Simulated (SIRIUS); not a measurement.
**WC: 7 runs along one coordinate**

System: WC (Fm-3m, 2 atoms in the cell).
Method: Kohn-Sham DFT of a periodic cell, PBEsol, dojo-sr-pbesol-0.4.1-standard, no spin polarisation (SIRIUS 7.10.0).

The 7 runs differ only in the geometry, by an even scaling of the cell at fixed fractional positions. The structure derives from a Materials Project entry.

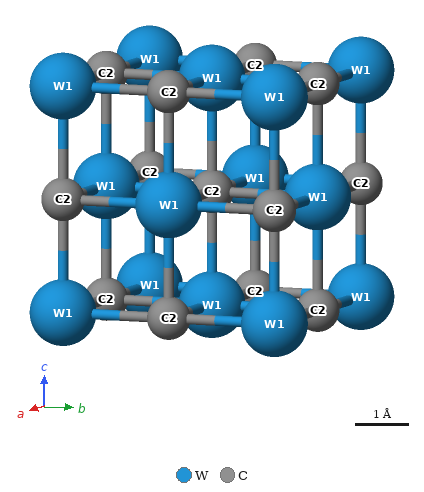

Figure 1. The structure of run 4 (ball-and-stick view of the cell 4 times as large as that of the calculation, set on its symmetry axes, seen slightly off an axis; atoms are numbered from 1 in the order of the input).

### Input of run 4
```
{
  "control": {
    "processing_unit": "cpu",
    "verbosity": 2,
    "num_bands_to_print": 16,
    "print_forces": true,
    "print_stress": true
  },
  "parameters": {
    "electronic_structure_method": "pseudopotential",
    "xc_functionals": ["XC_GGA_X_PBE_SOL", "XC_GGA_C_PBE_SOL"],
    "gk_cutoff": 9.1,
    "pw_cutoff": 18.2,
    "ngridk": [10, 10, 10],
    "shiftk": [0, 0, 0],
    "smearing": "fermi_dirac",
    "smearing_width": 0.0018374661,
    "num_bands": 16,
    "num_mag_dims": 0,
    "num_dft_iter": 100,
    "energy_tol": 1e-08,
    "density_tol": 1e-06
  },
  "iterative_solver": {
    "type": "davidson",
    "min_tolerance": 1e-09,
    "tolerance_scale": [0.1, 0.25]
  },
  "mixer": {
    "type": "anderson",
    "beta": 0.7,
    "max_history": 8
  },
  "settings": {
    "tol_ne": 1e-10,
    "pseudo_grid_cutoff": 6.5
  },
  "unit_cell": {
    "lattice_vectors": [
      [0.0, 4.143572237849, 4.143572237849],
      [4.143572237849, 0.0, 4.143572237849],
      [4.143572237849, 4.143572237849, 0.0]
    ],
    "atom_coordinate_units": "lattice",
    "atom_types": ["W", "C"],
    "atom_files": {
      "C": "C.json",
      "W": "W.json"
    },
    "atoms": {
      "W": [
        [0.0, 0.0, 0.0]
      ],
      "C": [
        [0.5, 0.5, 0.5]
      ]
    }
  }
}
```

Command:
```bash
upf_to_json C.upf
upf_to_json W.upf
OMP_NUM_THREADS=1 sirius.scf --input=sirius.json --output=out.json --task=0
```

Lattice vectors (Å) and fractional positions of run 4:
```
   0.000000    2.192684    2.192684
   2.192684    0.000000    2.192684
   2.192684    2.192684    0.000000
W   0.000000  0.000000  0.000000
C   0.500000  0.500000  0.500000
```

Run 5 has the same physical settings and fractional positions; its lattice vectors (Å) are:
```
   0.000000    2.207206    2.207206
   2.207206    0.000000    2.207206
   2.207206    2.207206    0.000000
```

### Results, with one run withheld

```tsv
run	volume per atom (Å³)	free energy per atom, from the lowest run given (meV)	pressure (GPa)
1	9.910	15.56	14.74
2	10.120	2.11	5.64
3	10.331	0.00	−2.53
4	10.542	8.09	−9.86
5	10.753	?	?
6	10.964	50.73	−22.31
7	11.175	83.49	−27.59
```

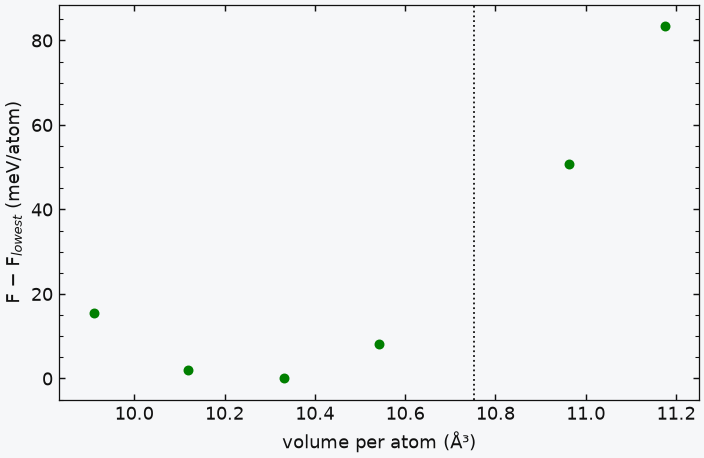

Figure 2. Free energy per atom of the runs given; the dotted line marks run 5.

Estimate the energy of run 5 from the others.

A cubic polynomial in V^(−2/3) (the Birch–Murnaghan form), fitted to the 6 runs given, misses them by at most 0.01 meV per atom. With x = V^(−2/3) − 0.20866 Å⁻², it reads F = 5.2834 − 3795.3 x + 6.2179e+05 x² + 5.8243e+05 x³ (meV per atom). At run 5 it gives 25.32 meV per atom, and the run itself gives 25.31. The slope of the fit gives a pressure −dF/dV of −16.31 GPa there, and the run prints −16.42 GPa. The two needn't agree exactly: the fit is approximate, and the printed stress carries an error of its own. The fit has its minimum at 10.266 Å³ per atom, where V d²F/dV² gives 390 GPa: the bulk modulus at this level, since symmetry fixes the shape and the positions.

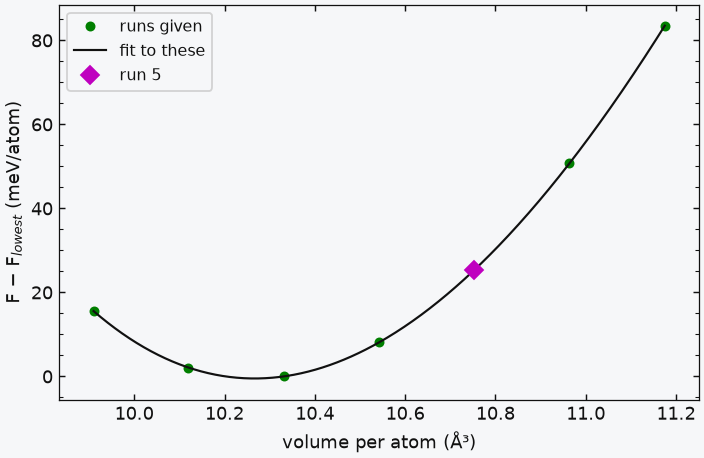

Figure 3. The fit and the withheld run.

### Some lines of the output (run 5)
```
[...]
[find] Efermi                         :       0.77694497
[find] Total energy                   :     -81.81926633 (Ha),    -163.63853267 (Ry)
[find] Free energy (E-TS)             :     -81.81950674 (Ha),    -163.63901349 (Ry)
[find] Efermi                         :       0.77701553
[find] Total energy                   :     -81.81926661 (Ha),    -163.63853323 (Ry)
[find] Free energy (E-TS)             :     -81.81950693 (Ha),    -163.63901387 (Ry)
[find] Efermi                         :       0.77707554
[find] Total energy                   :     -81.81926669 (Ha),    -163.63853337 (Ry)
[find] Free energy (E-TS)             :     -81.81950696 (Ha),    -163.63901393 (Ry)
[find] Efermi                         :       0.77706562
[find] Total energy                   :     -81.81926671 (Ha),    -163.63853342 (Ry)
[find] Free energy (E-TS)             :     -81.81950697 (Ha),    -163.63901394 (Ry)
[find] Efermi                         :       0.77706519
[find] Efermi                         :       0.77706526
```

Notes: Spin–orbit coupling is left out, which matters for W.

Timing: 7 timed runs behind this (PBEsol single point; inputs of 2 atoms) took 33 to 40 s of wall time each (median 35 s), on one thread of Arm Neoverse V1. The hosts were shared with other jobs, which can slow a run.
